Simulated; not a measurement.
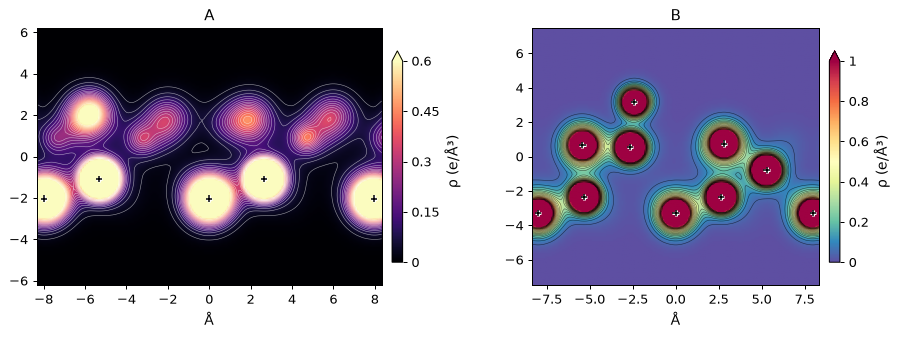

The valence pseudo-density of 2 systems, each on a plane through atoms (crosses mark nuclei in the plane).

Computed with DFT PBE+D3(BJ), scalar-relativistic, plane waves, PAW.

System 1: Cd$_{8}$Te$_{8}$H$_{2}$O (slab), the (110) plane of the calculation cell, a cut from vacuum to vacuum. 

```
CELL_PARAMETERS angstrom
9.21587 0.00000 0.00000
-4.60793 7.98118 0.00000
0.00000 0.00000 22.70295
ATOMIC_POSITIONS crystal
Te 0.50000 0.00000 0.35238
Te 0.50000 0.50000 0.35238
Te 0.00000 0.00000 0.35238
Te 0.00000 0.50000 0.35238
Cd 0.16667 0.83333 0.39381
Cd 0.16667 0.33333 0.39381
Cd 0.66667 0.83333 0.39381
Cd 0.66667 0.33333 0.39381
Te 0.67600 0.82385 0.53084
Te 0.68340 0.35335 0.52883
Te 0.14646 0.81656 0.52882
Te 0.16023 0.33877 0.52644
Cd 0.34373 0.67995 0.49290
Cd 0.33496 0.16501 0.52104
Cd 0.83110 0.66865 0.46242
Cd 0.81917 0.15570 0.49234
O 0.34977 0.15069 0.63715
H 0.47006 0.19809 0.64235
H 0.30260 0.03049 0.64251
```

System 2: CdTe (slab), the (110) plane of the calculation cell, a cut from vacuum to vacuum. Not relaxed (largest force component 0.4 eV/Å).

```yaml
crystal:
  lattice:
    - [9.21587, 0.00000, 0.00000]
    - [-4.60793, 7.98118, 0.00000]
    - [0.00000, 0.00000, 23.56125]
  atoms:
    - { symbol: Te, position: [0.50000, 0.00000, 0.33954] }
    - { symbol: Te, position: [0.50000, 0.50000, 0.33954] }
    - { symbol: Te, position: [0.00000, 0.00000, 0.33954] }
    - { symbol: Te, position: [0.00000, 0.50000, 0.33954] }
    - { symbol: Cd, position: [0.16667, 0.83333, 0.37946] }
    - { symbol: Cd, position: [0.16667, 0.33333, 0.37946] }
    - { symbol: Cd, position: [0.66667, 0.83333, 0.37946] }
    - { symbol: Cd, position: [0.66667, 0.33333, 0.37946] }
    - { symbol: Te, position: [0.74997, 0.99379, 0.50183] }
    - { symbol: Te, position: [0.74464, 0.49225, 0.50915] }
    - { symbol: Te, position: [0.24203, 0.98947, 0.50364] }
    - { symbol: Te, position: [0.22988, 0.45668, 0.51165] }
    - { symbol: Cd, position: [0.40065, 0.80204, 0.49346] }
    - { symbol: Cd, position: [0.41884, 0.32458, 0.46269] }
    - { symbol: Cd, position: [0.91038, 0.81976, 0.46413] }
    - { symbol: Cd, position: [0.91039, 0.33281, 0.46304] }
```

Match each panel to its system.

Answer. Panel A is system 2, CdTe: the plane holds Te and Cd. Cd–Te (2.82 Å): ρ at the midpoint is about 0.34 e/Å³. Panel B is system 1, Cd$_{8}$Te$_{8}$H$_{2}$O: the plane holds Te, Cd and O. Cd–O (2.65 Å): ρ is about 0.18 e/Å³ halfway.

Wall time of the runs: PBE+D3(BJ) single point (16 atoms), 27 s; PBE+D3(BJ) relaxation (19 atoms), 11 min. They ran on 4 threads of Arm Neoverse V1. Launch command: `dft run input.yaml --threads 4 --pin off --max-ram 10240MiB --backend cpu --events-out ev --progress --plain --runs-dir out`. This isn't a like-for-like benchmark. The hosts were shared, so the times are rough. The program was a development build.
